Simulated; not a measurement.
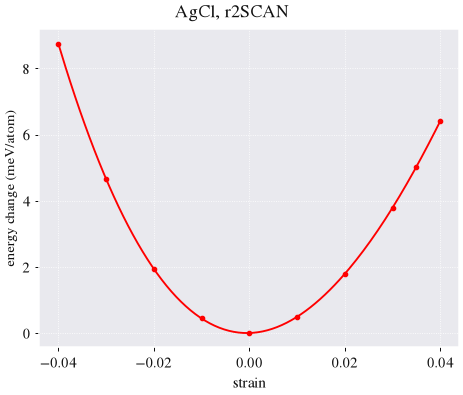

The plot gives the computed energy change against strain for AgCl, space group Fm-3m (No. 225).

Starting cell:
```yaml
crystal:
  lattice:
    - [0.00000, 2.77315, 2.77315]
    - [2.77315, 0.00000, 2.77315]
    - [2.77315, 2.77315, 0.00000]
  atoms:
    - { symbol: Ag, position: [0.50000, 0.50000, 0.50000] }
    - { symbol: Cl, position: [0.00000, 0.00000, 0.00000] }
```

Calculation: homogeneous strain of a crystal along one Voigt pattern with engineering shear, fractional coordinates fixed, by plane-wave density functional theory with PAW datasets, free energies less that of the undisturbed cell, pressure positive in compression; scalar-relativistic. Level: r2SCAN, no spin polarisation.

wave cutoff 500 eV; k mesh 8×8×8; occupations Gaussian; smearing width 0.05 eV; k shift (0, 0, 0) (mesh steps); start as given; strain pattern (0, 1, 0, 0, 0, 0) (xx yy zz yz xz xy with engineering shear).

From this curve and the settings, what does the calculation give for the tensile stress summed over the strain pattern, pressure and gap on the k mesh at the same points?

The tensile stress summed over the strain pattern rises from −3.635 GPa at strain −0.040 to 2.174 GPa at 0.040, and changes sign near 0.000. The pressure falls from 2.433 GPa at strain −0.040 to −1.691 GPa at 0.040, and changes sign near −0.001. The gap on the k mesh stays open and runs from 1.354 eV at strain −0.040 to 1.363 eV at 0.040, with its largest value, 1.475 eV, at 0.000.

```
strain  tensile stress summed over the strain pattern (GPa)  pressure (GPa)  gap on the k mesh (eV)
-0.040                                               -3.635           2.433                   1.354
-0.030                                               -2.533           1.722                   1.382
-0.020                                               -1.564           1.079                   1.411
-0.010                                               -0.712           0.495                   1.443
 0.000                                                0.034          -0.034                   1.475
 0.010                                                0.686          -0.512                   1.444
 0.020                                                1.254          -0.946                   1.415
 0.030                                                1.747          -1.337                   1.388
 0.035                                                1.968          -1.519                   1.375
 0.040                                                2.174          -1.691                   1.363
```

Note: reference crystal is not relaxed.

Cost: 10 of the runs behind this (r2SCAN single point; inputs of 2 atoms) took 4.5 to 6.8 s of wall time each (median 4.9 s), on one thread of Arm Neoverse V1 or virtual AMD Turin (Zen 5). Launch command: `dft run input.yaml --threads 1 --pin off --max-ram 2560MiB --backend cpu --events-out ev --progress --plain --runs-dir out`. The hosts were shared with other jobs. The program was a development build.
